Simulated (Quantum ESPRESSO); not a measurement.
# GaAgSe$_{2}$: relaxation of cell and atoms (part 1 of 2)

System: GaAgSe$_{2}$ (I-42d, 8 atoms in the cell).
Method: Kohn-Sham DFT of a periodic cell, AM05, PseudoDojo 0.4.1 SR PBE standard, no spin polarisation (Quantum ESPRESSO 7.5).

The structure derives from an entry of the Crystallography Open Database.

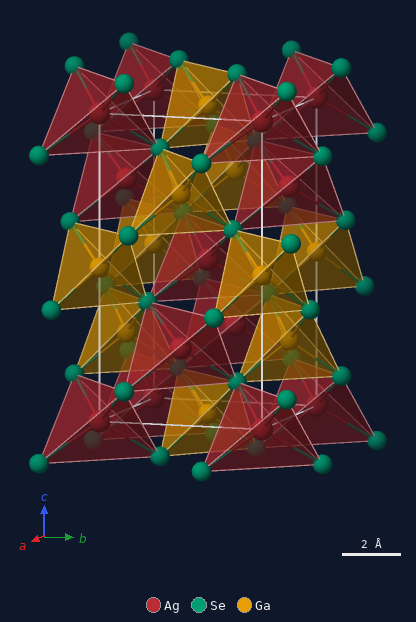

Figure 1. The input geometry (polyhedral view of the cell 2 times as large as that of the calculation, set on its symmetry axes, seen slightly off an axis; polyhedra are completed across the faces of the cell).

**Input**
```
&CONTROL
  calculation = 'vc-relax'
  prefix = 'pwscf'
  outdir = './tmp'
  pseudo_dir = './pseudo'
  tprnfor = .true.
  tstress = .true.
  disk_io = 'low'
  nstep = 40
  forc_conv_thr = 0.0004
  etot_conv_thr = 1d-05
/
&SYSTEM
  ibrav = 0
  nat = 8
  ntyp = 3
  ecutwfc = 86
  nbnd = 81
  input_dft = 'XC-000I-000I-120L-135L-000I-000I'
  occupations = 'smearing'
  smearing = 'fd'
  degauss = 0.00367493
/
&ELECTRONS
  conv_thr = 1.6d-09
  electron_maxstep = 120
  mixing_beta = 0.5
/
&IONS
  ion_dynamics = 'bfgs'
/
&CELL
  cell_dynamics = 'bfgs'
  press = 0
  press_conv_thr = 0.3
/
ATOMIC_SPECIES
Ag   107.8682 Ag.upf
Se    78.9710 Se.upf
Ga    69.7230 Ga.upf
CELL_PARAMETERS angstrom
  -2.9960500000    2.9960500000    5.4415000000
   2.9960500000   -2.9960500000    5.4415000000
   2.9960500000    2.9960500000   -5.4415000000
ATOMIC_POSITIONS angstrom
Ag     0.0000000000    2.9960500000    2.7207500000
Ag     0.0000000000    0.0000000000    0.0000000000
Se     1.4980250000   -1.2685275700    4.0811250000
Se     1.2685275700    1.4980250000    6.8018750000
Se     1.4980250000    4.2645775700   -1.3603750000
Se     1.7275224300    1.4980250000    1.3603750000
Ga     2.9960500000    0.0000000000    2.7207500000
Ga     0.0000000000    0.0000000000    5.4415000000
K_POINTS automatic
2 2 2 0 0 0
```

Hardware: 1 thread of Arm Neoverse V1, 24 GiB of memory available, shared host.

Run as:
```bash
OMP_NUM_THREADS=1 pw.x -in pw.in > pw.out
```

**Log**
```
This program is part of the open-source Quantum ESPRESSO suite
     for quantum simulation of materials; please cite
         "P. Giannozzi et al., J. Phys.:Condens. Matter 21 395502 (2009);
         "P. Giannozzi et al., J. Phys.:Condens. Matter 29 465901 (2017);
         "P. Giannozzi et al., J. Chem. Phys. 152 154105 (2020);
          URL
     in publications or presentations arising from this work. More details at

     IMPORTANT: XC functional enforced from input :
     Exchange-correlation= XC-000I-000I-120L-135L-000I-000I
                           (   0   0 120 135   0   0   0)
     Any further DFT definition will be discarded
     Please, verify this is what you really want

     Message from routine setup:
     using ibrav=0 with symmetry is DISCOURAGED, use correct ibrav instead

     G-vector sticks info
     --------------------
     sticks:   dense  smooth     PW     G-vecs:    dense   smooth      PW
     Sum        4515    4515   1333               142025   142025   22989

     Using Slab Decomposition

     bravais-lattice index     =            0
     lattice parameter (alat)  =      13.0326  a.u.
     unit-cell volume          =    1318.4794 (a.u.)^3
     number of atoms/cell      =            8
     number of atomic types    =            3
     number of electrons       =       128.00
     number of Kohn-Sham states=           81
     kinetic-energy cutoff     =      86.0000  Ry
     charge density cutoff     =     344.0000  Ry
     scf convergence threshold =      1.6E-09
     mixing beta               =       0.5000
     number of iterations used =            8  plain     mixing
     energy convergence thresh.=      1.0E-05
     force convergence thresh. =      4.0E-04
     press convergence thresh. =      3.0E-01
     Exchange-correlation= XC-000I-000I-120L-135L-000I-000I
                           (   0   0 120 135   0   0   0)
     nstep                     =           40

     celldm(1)=  13.032611  celldm(2)=   0.000000  celldm(3)=   0.000000
     celldm(4)=   0.000000  celldm(5)=   0.000000  celldm(6)=   0.000000

     crystal axes: (cart. coord. in units of alat)
               a(1) = (  -0.434427   0.434427   0.789016 )
               a(2) = (   0.434427  -0.434427   0.789016 )
               a(3) = (   0.434427   0.434427  -0.789016 )

     reciprocal axes: (cart. coord. in units 2 pi/alat)
               b(1) = ( -0.000000  1.150942  0.633700 )
               b(2) = (  1.150942 -0.000000  0.633700 )
               b(3) = (  1.150942  1.150942  0.000000 )

     PseudoPot. # 1 for Ag read from file:
     Ag.upf
     Pseudo is Norm-conserving + core correction, Zval = 19.0
     Generated using ONCVPSP code by D. R. Hamann
     Using radial grid of 1538 points,  6 beta functions with:
                l(1) =   0
                l(2) =   0
                l(3) =   1
                l(4) =   1
                l(5) =   2
                l(6) =   2

     PseudoPot. # 2 for Se read from file:
     Se.upf
     Pseudo is Norm-conserving + core correction, Zval = 16.0
     Generated using ONCVPSP code by D. R. Hamann
     Using radial grid of 1214 points,  6 beta functions with:
                l(1) =   0
                l(2) =   0
                l(3) =   1
                l(4) =   1
                l(5) =   2
                l(6) =   2

     PseudoPot. # 3 for Ga read from file:
     Ga.upf
     Pseudo is Norm-conserving + core correction, Zval = 13.0
     Generated using ONCVPSP code by D. R. Hamann
     Using radial grid of 1902 points,  6 beta functions with:
                l(1) =   0
                l(2) =   0
                l(3) =   1
                l(4) =   1
                l(5) =   2
                l(6) =   2

     atomic species   valence    mass     pseudopotential
     Ag               19.00   107.86820     Ag( 1.00)
     Se               16.00    78.97100     Se( 1.00)
     Ga               13.00    69.72300     Ga( 1.00)

      8 Sym. Ops. (no inversion) found ( 4 have fractional translation)

   Cartesian axes

     site n.     atom                  positions (alat units)
         1        Ag     tau(   1) = (   0.0000000   0.4344267   0.3945082  )
         2        Ag     tau(   2) = (   0.0000000   0.0000000   0.0000000  )
         3        Se     tau(   3) = (   0.2172133  -0.1839363   0.5917623  )
         4        Se     tau(   4) = (   0.1839363   0.2172133   0.9862706  )
         5        Se     tau(   5) = (   0.2172133   0.6183629  -0.1972541  )
         6        Se     tau(   6) = (   0.2504904   0.2172133   0.1972541  )
         7        Ga     tau(   7) = (   0.4344267   0.0000000   0.3945082  )
         8        Ga     tau(   8) = (   0.0000000   0.0000000   0.7890164  )

     number of k points=     4  Fermi-Dirac smearing, width (Ry)=  0.0037
                       cart. coord. in units 2pi/alat
        k(    1) = (   0.0000000   0.0000000   0.0000000), wk =   0.2500000
        k(    2) = (  -0.5754711  -0.5754711   0.0000000), wk =   0.5000000
        k(    3) = (  -0.5754711   0.0000000  -0.3168502), wk =   1.0000000
        k(    4) = (  -1.1509422  -1.1509422  -0.6337004), wk =   0.2500000

     Dense  grid:   142025 G-vectors     FFT dimensions: (  80,  80,  80)

     WARNING: libxc functional with ID  120 depends
      on external parameters: check the user_guide of
      QE if you need to modify them or to check their
      default values.

     WARNING: libxc functional with ID  135 depends
      on external parameters: check the user_guide of
      QE if you need to modify them or to check their
      default values.

     Initial potential from superposition of free atoms

     starting charge     127.9934, renormalised to     128.0000
     Starting wfcs are   74 randomized atomic wfcs +    7 random wfcs

     Self-consistent Calculation

     iteration #  1     ecut=    86.00 Ry     beta= 0.50
     Davidson diagonalization with overlap
     ethr =  1.00E-02,  avg # of iterations =  6.2

     Threshold (ethr) on eigenvalues was too large:
     Diagonalizing with lowered threshold

     Davidson diagonalization with overlap
     ethr =  2.14E-04,  avg # of iterations =  5.0

     total energy              =   -1890.89791516 Ry
     estimated scf accuracy    <       0.27944928 Ry

     iteration #  2     ecut=    86.00 Ry     beta= 0.50
     Davidson diagonalization with overlap
     ethr =  2.18E-04,  avg # of iterations =  2.0

     total energy              =   -1890.96250771 Ry
     estimated scf accuracy    <       0.06851928 Ry

     iteration #  3     ecut=    86.00 Ry     beta= 0.50
     Davidson diagonalization with overlap
     ethr =  5.35E-05,  avg # of iterations =  3.2

     total energy              =   -1890.97571531 Ry
     estimated scf accuracy    <       0.00661943 Ry

     iteration #  4     ecut=    86.00 Ry     beta= 0.50
     Davidson diagonalization with overlap
     c_bands:  1 eigenvalues not converged
     ethr =  5.17E-06,  avg # of iterations =  9.8

     total energy              =   -1890.97651458 Ry
     estimated scf accuracy    <       0.00100829 Ry

     iteration #  5     ecut=    86.00 Ry     beta= 0.50
     Davidson diagonalization with overlap
     ethr =  7.88E-07,  avg # of iterations =  5.0

     total energy              =   -1890.97663867 Ry
     estimated scf accuracy    <       0.00004242 Ry

     iteration #  6     ecut=    86.00 Ry     beta= 0.50
     Davidson diagonalization with overlap
     ethr =  3.31E-08,  avg # of iterations =  2.0

     total energy              =   -1890.97664613 Ry
     estimated scf accuracy    <       0.00000569 Ry

     iteration #  7     ecut=    86.00 Ry     beta= 0.50
     Davidson diagonalization with overlap
     ethr =  4.45E-09,  avg # of iterations =  2.0

     total energy              =   -1890.97664752 Ry
     estimated scf accuracy    <       0.00000030 Ry

     iteration #  8     ecut=    86.00 Ry     beta= 0.50
     Davidson diagonalization with overlap
     ethr =  2.34E-10,  avg # of iterations =  3.0

     total energy              =   -1890.97664766 Ry
     estimated scf accuracy    <       0.00000003 Ry

     iteration #  9     ecut=    86.00 Ry     beta= 0.50
     Davidson diagonalization with overlap
     ethr =  2.73E-11,  avg # of iterations =  2.5

     total energy              =   -1890.97664768 Ry
     estimated scf accuracy    <          4.0E-09 Ry

     iteration # 10     ecut=    86.00 Ry     beta= 0.50
     Davidson diagonalization with overlap
     ethr =  3.10E-12,  avg # of iterations =  2.8

     End of self-consistent calculation

          k = 0.0000 0.0000 0.0000 ( 17787 PWs)   bands (ev):

   -82.1119 -82.1118 -45.6605 -45.6598 -45.6261 -45.6261 -45.6257 -45.6257
   -38.7152 -38.7151 -38.7151 -38.7151 -38.7077 -38.7076 -38.7074 -38.7074
   -38.6226 -38.6225 -38.6224 -38.6224 -38.5656 -38.5654 -38.5652 -38.5652
   -38.5501 -38.5501 -38.5500 -38.5500  -6.5938  -6.5915  -6.5915  -6.4247
    -6.4080  -6.4080  -6.3555  -6.3456  -6.3448  -6.3307  -5.4259  -3.9248
    -3.9248  -3.8662   0.9561   3.1894   4.0139   4.0792   4.3117   4.3117
     4.5384   4.6874   4.6874   4.8860   5.2375   5.2375   5.3423   5.4397
     5.8831   6.0311   6.6061   6.6346   6.6346   8.2086   8.2086   8.4752
     8.9352  10.9655  11.4764  12.8563  12.9563  12.9563  13.5691  13.8502
    13.9902  13.9902  16.1091  16.1091  16.1795  16.9467  17.4499  18.6017
    18.7210

          k =-0.5755-0.5755 0.0000 ( 17740 PWs)   bands (ev):

   -82.1118 -82.1118 -45.6602 -45.6602 -45.6259 -45.6259 -45.6259 -45.6259
   -38.7152 -38.7152 -38.7151 -38.7151 -38.7076 -38.7076 -38.7075 -38.7075
   -38.6225 -38.6225 -38.6224 -38.6224 -38.5654 -38.5654 -38.5653 -38.5653
   -38.5501 -38.5501 -38.5500 -38.5500  -6.5998  -6.5998  -6.5212  -6.5212
    -6.4171  -6.4171  -6.3478  -6.3478  -6.3377  -6.3377  -4.6256  -4.6256
    -4.0233  -4.0233   1.8966   1.8966   3.8532   3.8532   4.5182   4.5182
     4.7263   4.7263   4.8352   4.8352   4.9921   4.9921   5.5154   5.5154
     6.0221   6.0221   7.0363   7.0363   7.6310   7.6310   7.9694   7.9694
    10.2763  10.2763  11.8923  11.8923  13.4645  13.4645  14.1447  14.1447
    14.3057  14.3057  15.1515  15.1515  15.9922  15.9923  16.5160  16.5161
    17.6527

          k =-0.5755 0.0000-0.3169 ( 17758 PWs)   bands (ev):

   -82.1119 -82.1118 -45.6603 -45.6600 -45.6261 -45.6259 -45.6259 -45.6257
   -38.7152 -38.7151 -38.7151 -38.7151 -38.7077 -38.7075 -38.7075 -38.7074
   -38.6225 -38.6225 -38.6224 -38.6224 -38.5654 -38.5654 -38.5654 -38.5653
   -38.5501 -38.5501 -38.5500 -38.5500  -6.5972  -6.5958  -6.5632  -6.4760
    -6.4204  -6.4051  -6.3532  -6.3485  -6.3395  -6.3335  -4.9727  -4.3863
    -3.9925  -3.9419   1.4634   2.5354   3.8787   4.2317   4.4489   4.4660
     4.6884   4.7329   5.0184   5.0906   5.2021   5.2204   5.4663   5.6084
     5.6136   5.8169   6.3541   6.7530   6.9074   7.0253   7.7181   8.0960
    10.9324  11.4020  12.2476  12.8798  12.9539  13.3424  13.9215  14.0236
    14.0283  14.2503  14.8545  14.8965  15.3533  16.0463  16.7024  17.1483
    17.8183

          k =-1.1509-1.1509-0.6337 ( 17726 PWs)   bands (ev):

   -82.1118 -82.1118 -45.6602 -45.6602 -45.6262 -45.6262 -45.6256 -45.6256
   -38.7152 -38.7152 -38.7151 -38.7151 -38.7076 -38.7076 -38.7074 -38.7074
   -38.6225 -38.6225 -38.6224 -38.6224 -38.5655 -38.5655 -38.5652 -38.5652
   -38.5501 -38.5501 -38.5500 -38.5500  -6.5935  -6.5935  -6.5308  -6.5308
    -6.4021  -6.4021  -6.3545  -6.3545  -6.3351  -6.3351  -4.7248  -4.7248
    -3.9468  -3.9468   1.9749   1.9749   4.2429   4.2429   4.5514   4.5514
     4.6259   4.6259   5.0153   5.0153   5.2752   5.2752   5.3219   5.3219
     5.7524   5.7524   7.0327   7.0327   7.1246   7.1246   7.6069   7.6069
    11.1720  11.1720  11.3461  11.3461  12.0215  12.0215  12.8432  12.8432
    15.4624  15.4624  15.7985  15.7985  16.4524  16.4524  17.6995  17.6996
    18.5419

     the Fermi energy is     8.7055 ev

!    total energy              =   -1890.97664768 Ry
     estimated scf accuracy    <          2.4E-10 Ry
     smearing contrib. (-TS)   =      -0.00010374 Ry
     internal energy E=F+TS    =   -1890.97654394 Ry

     The total energy is F=E-TS. E is the sum of the following terms:
     one-electron contribution =   -1102.24423932 Ry
     hartree contribution      =     597.60799537 Ry
     xc contribution           =    -364.87303222 Ry
     ewald contribution        =   -1021.46726777 Ry

     convergence has been achieved in  10 iterations

     Forces acting on atoms (cartesian axes, Ry/au):
```

Cost: the AM05 cell relaxation behind this (8 atoms in its input) took 35 min (wall time) on one thread of Arm Neoverse V1. The machine was shared, so the time is rough.
